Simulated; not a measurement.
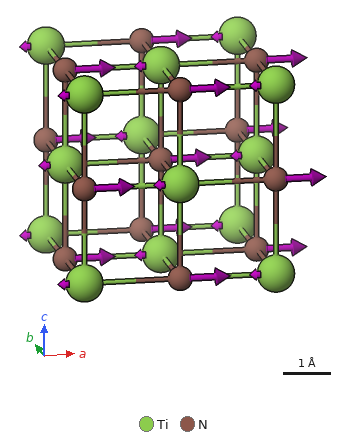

One vibrational mode of a crystal of TiN at the zone centre. The purple arrows give the relative displacements of the atoms. A ball-and-stick model of the conventional cell (4 times the calculation's cell), seen slightly off an axis. Lengths and directions refer to the drawn axes.

Computed with an electronic-structure code, DFT PBEsol, scalar-relativistic, plane waves, PAW.

The input:
```yaml
crystal:
  lattice:
    - [0.0, 2.101966865, 2.101966865]
    - [2.101966865, 0.0, 2.101966865]
    - [2.101966865, 2.101966865, 0.0]
  atoms:
    - { symbol: Ti, position: [0.0, 0.0, 0.0] }
    - { symbol: "N", position: [0.5, 0.5, 0.5] }
basis:
  ecutwfc: 420
kpoints:
  mp_grid: { grid: [24, 24, 24] }
hamiltonian:
  xc: pbesol
scf:
  occupations: { method: gaussian, width: 0.15 }
output:
  eigenvalues: true
phonons:
  method: fd
  supercell: [1, 1, 1]
  amplitude: 0.02
  eigenvectors: true
  dielectric: false
```

Command:
```bash
dft run input.yaml --threads 2 --pin off --max-ram 5120MiB --backend cpu --events-out ev --progress --plain --runs-dir out
```

Question: Give the symmetry, activity and frequency of this mode.

Answer: This is the T₁u mode (triply degenerate; one member of the set is drawn) at 536 cm⁻¹, the only optical level, infrared-active by symmetry. The N sublattice moves against the Ti sublattice, along a; it stretches short N–Ti bonds (2.10 Å); the kinetic energy is shared as N 77 %, Ti 23 %. In this calculation the crystal has no gap, so free carriers would screen its infrared response.

The PBEsol phonon run behind this took 26 s of wall time on 2 threads of Arm Neoverse V2, with a peak memory of 0.64 GiB. The host was shared, and the program was a development build.
